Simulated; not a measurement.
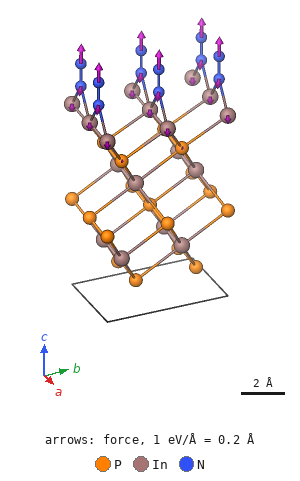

Starting geometry of a slab of composition In3P3N2 (cut from the Fm-3m phase) with the computed forces as purple arrows. A ball-and-stick model of the 2 × 2 repeat of the cell, outlined in the plane, without the vacuum, seen slightly off an axis.

Case: N2 put at a bridge In-In site. The slab is the (1 1 1) face of InP with N2 on it. 3 atoms are held fixed.

These are results of DFT PBEsol, scalar-relativistic, plane waves, PAW, not measurements. (plane-wave cutoff 420 eV; k-point mesh 9 × 9 × 1; occupations gaussian; smearing width 0.1 eV; no spin polarisation; dipole correction; atoms relaxed in a fixed cell; force threshold 0.03 eV/Å; at most 70 steps)

> Is this structure relaxed? If not, where do the atoms go?

It isn't relaxed: the largest force vector, on an N atom, is 4.92 eV/Å. The final displacements have little in common with the starting forces (cosine between the two patterns 0.24). After 18 accepted moves (22 points after the start) the energy has fallen by 0.939 eV per cell of the calculation. Largest force component left free by the constraints: 4.9 eV/Å at the start, 0.02 eV/Å at the end. The line search rejected the trial steps at points 9, 13, 15 of the run, counted from 0. 1 step only repeated the SCF at the same geometry. The forces were under the threshold at step 18 (counted from 0), but the run went on from there. The atom that moves furthest is an N atom (2.16 Å at 13° to the normal (+c side)). By element the largest moves are N 2.16 Å, P 0.01 Å, In 0.01 Å. The cell stays as it was. Near-neighbour distances that change, for instance: In–N 2.338 → 3.966 Å, In–P 2.664 → 2.654 Å, In–P 2.736 → 2.745 Å. Near contacts open, among them: In–N (2.34 → 3.97 Å).

Limits of the set-up: the periodic images lie only 3.9 Å apart, so the values are limited by the cell's size.

Time and hardware: the PBEsol relaxation behind this (8 atoms in its input) took 10 min on 2 threads of Arm Neoverse V1, with a peak memory of 0.74 GiB. The command was `dft run input.yaml --threads 2 --pin off --max-ram 5120MiB --backend cpu --events-out ev --progress --plain --runs-dir out`. The host was shared with other jobs. The program was a development build.
